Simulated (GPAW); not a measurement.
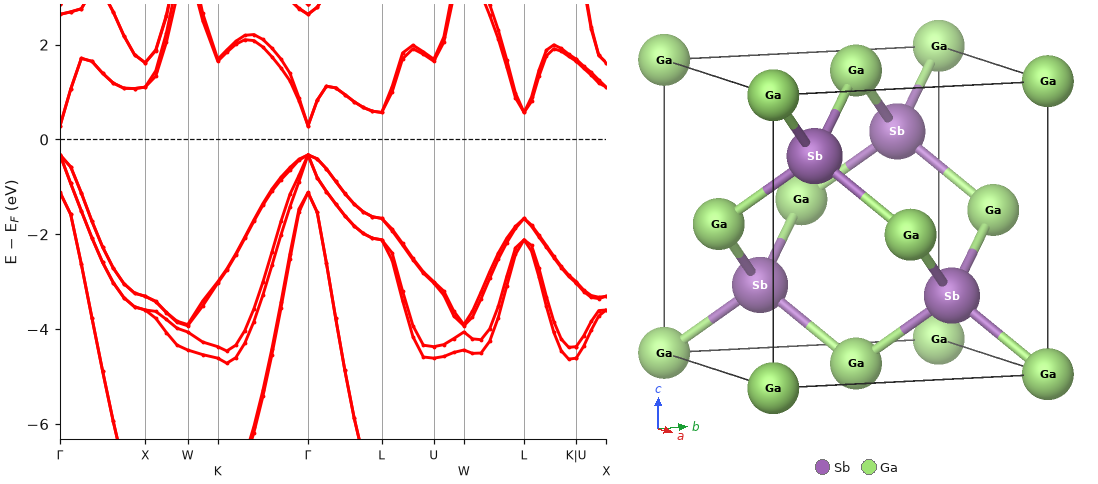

Band structure, beside the structure. Energies are counted from the Fermi level. The path has few k points, so lines between them are rough.

The GPAW input:

run.py:
```python
import numpy as np
from ase.dft.bandgap import bandgap
from ase.io import read, write
from ase.units import GPa
from gpaw import GPAW, PW
from gpaw.spinorbit import soc_eigenstates

atoms = read('GaSb.xyz')

calc = GPAW(mode=PW(600),
            xc='MGGA_X_TASK+LDA_C_PW',
            kpts={'size': (6, 6, 6), 'gamma': True},
            occupations={'name': 'fermi-dirac', 'width': 0.05},
            nbands=18,
            convergence={'density': 1e-05, 'energy': 1e-05},
            maxiter=150,
            txt='gpaw.txt')
atoms.calc = calc
energy = atoms.get_potential_energy()
forces = atoms.get_forces()
stress = atoms.get_stress()
calc.write('gs.gpw')
write('result.traj', atoms)
print(f'Energy: {energy:.6f} eV')
print('Forces (eV/A):')
print(forces.round(4))
print('Stress (GPa):', (stress / GPa).round(3))
print('Fermi level:', round(calc.get_fermi_level(), 4), 'eV')
print(f'Gap: {bandgap(calc)[0]:.4f} eV, direct: {bandgap(calc, direct=True)[0]:.4f} eV')

path = atoms.cell.bandpath('GXWKGLUWLK,UX', npoints=60, eps=1e-4)
bs_calc = calc.fixed_density(kpts=path, symmetry='off', nbands=30,
                             convergence={'bands': 'CBM+6.0', 'eigenstates': 1e-6}, txt='bands.txt')
bs = bs_calc.band_structure()
bs.write('bs.json')
print(f'Gap on the path: {bandgap(bs_calc)[0]:.4f} eV')

soc = soc_eigenstates(bs_calc, theta=0, phi=0, ignore_xc_potential=True)
np.savetxt('soc_bands.dat', soc.eigenvalues(), fmt='%.4f')
mesh = soc_eigenstates('gs.gpw', theta=0, phi=0, ignore_xc_potential=True)
np.savetxt('soc_mesh.dat', mesh.eigenvalues(), fmt='%.4f')
print('Fermi level with spin-orbit coupling:', round(mesh.fermi_level, 4), 'eV')
```

GaSb.xyz:
```
2
Lattice="0.0000000000 3.0590000000 3.0590000000 3.0590000000 0.0000000000 3.0590000000 3.0590000000 3.0590000000 0.0000000000" Properties=species:S:1:pos:R:3 pbc="T T T"
Sb     4.5885000000      4.5885000000      4.5885000000
Ga     0.0000000000      0.0000000000      0.0000000000
```

System: zincblende GaSb, space group F-43m, 2 atoms in the primitive cell.

Computed with GPAW 26.7.0: TASK, GPAW PAW data sets (gpaw-data 1.2.1), spin-orbit coupling, no magnetisation, 6×6×6 k mesh, 600 eV cutoff, Fermi-Dirac smearing of 0.05 eV.

### What does the band structure say about the gap?

The material is gapped. The gap along this path is 0.61 eV and direct: both edges lie at Γ.

### How far under the valence-band top at Γ does the next level lie, and what are the degeneracies?

The valence-band top at Γ is fourfold; a twofold level follows 0.79 eV lower.

### What are the direct gaps at L, Γ and K?

The direct gaps are 2.23 eV at L, 0.61 eV at Γ and 4.65 eV at K.

Spin-orbit coupling was added after a scalar SCF, so levels and gaps hold it while energy, forces, pressure and moments don't. This program's spin-orbit splittings come out too wide for heavy elements. The PAW data sets were made with another functional. The cell is at 3 GPa in this functional.

The TASK band structure behind this (2 atoms in its input) needed 86 s of wall time on one thread of Intel Xeon Platinum 8488C (Sapphire Rapids). The host was shared with other jobs.
